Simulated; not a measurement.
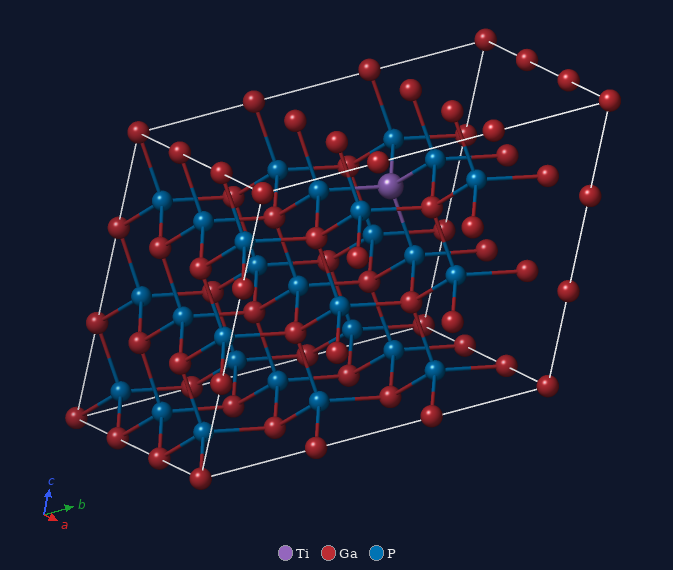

This ball-and-stick model is shown slightly off an axis. The parallelepiped is the simulation cell.

Give a description of the structure.

The solid is TiGa$_{26}$P$_{27}$. It takes space group F-43m (No. 216) on a face-centred cubic lattice. Counting shared atoms by their share gives 1 Ti, 26 Ga, 27 P, or 54 atoms. The Ti atoms are each bonded to four P in a tetrahedral arrangement. Each Ga has four P in a tetrahedral arrangement. The coordination, counted out to bonding distance, is P 4. The bonds build a three-dimensional framework.

The cell started as a structure listed in the Materials Project, repeated into a supercell with a point defect put in. The atoms were relaxed in a fixed cell with the program, DFT PBE, scalar-relativistic, plane waves, PAW.

Time and hardware: the PBE relaxation behind this (54 atoms in its input) took 2 min of wall time on 8 threads of AMD EPYC 9R45 (Zen 5), with a peak memory of 13 GiB. The host was shared, so the time is rough. The program was a development build.
